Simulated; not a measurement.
The input:

```yaml
crystal:
  lattice:
    - [1.654122, -2.341613, 0.0]
    - [1.654122, 2.341613, 0.0]
    - [0.0, 0.0, 4.162423]
  atoms:
    - { symbol: Ta, position: [0.5, 0.5, 0.5] }
    - { symbol: Ru, position: [0.0, 0.0, 0.0] }
kpoints:
  mp_grid: { grid: [10, 10, 7] }
  band_path:
    path:
      - [0.0, 0.0, 0.0]
      - [0.374751232, 0.374751232, 0.0]
      - [0.0, 0.5, 0.0]
      - [0.0, 0.5, 0.5]
      - [0.374751232, 0.374751232, 0.5]
      - [0.0, 0.0, 0.5]
      - [0.0, 0.0, 0.0]
      - [-0.5, 0.5, 0.0]
    npoints: 10
scf:
  occupations: { method: fermi_dirac, width: 0.05 }
hamiltonian:
  xc: lda
  pseudopotentials: { kind: all_electron, lapw: { basis_error: 0.001 } }
output:
  forces: true
  stress: true
  eigenvalues: true
```

System: TaRu, space group Cmmm (No. 65), 2 atoms in the primitive cell.

LDA, all-electron LAPW, no spin polarisation, no spin-orbit coupling, 10×10×7 k mesh, Fermi-Dirac smearing of 0.05 eV.

What does the calculation give for the electronic structure? The path is Γ–X–S–R–A–Z–Γ–Y.

A metal: 4 bands cross the Fermi level along this path. Bands cross the Fermi level on every line of the path. At X the nearest levels lie 1.50 eV below and 1.27 eV above the Fermi level.

Spin-orbit coupling is left out, which matters for Ta. The cell is at −14 GPa in this functional. The cell comes from a database of computed structures, and whether it is the stable form of this composition wasn't checked. Bands are joined in order of energy, so crossings between the computed points show as kinks or gaps. In reduced coordinates of the cell that was run, X is (0.375, 0.375, 0), S is (0, 0.5, 0), R is (0, 0.5, 0.5), A is (0.375, 0.375, 0.5), Z is (0, 0, 0.5) and Y is (−0.5, 0.5, 0).

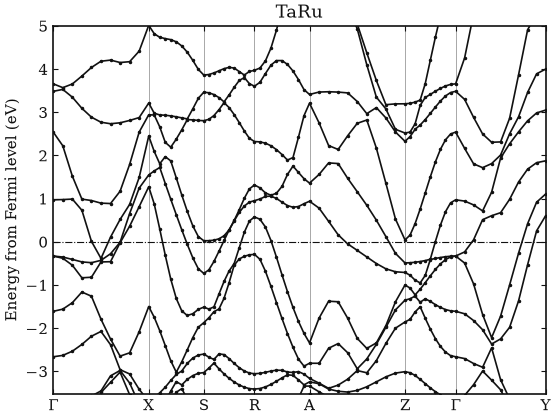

Band structure. Energies are counted from the Fermi level. The path runs straight from each named point to the next.

Cost: a run of the LDA band structure behind this (2 atoms in its input) took 84 s of wall time on one thread of Intel Xeon Platinum 8259CL (Skylake/Cascade Lake), with a peak memory of 0.72 GiB. Command: `dft run input.yaml --threads 1 --pin off --max-ram 3072MiB --backend cpu --events-out ev --progress --plain --runs-dir out`. The host was shared, so the time is rough. The program was a development build.
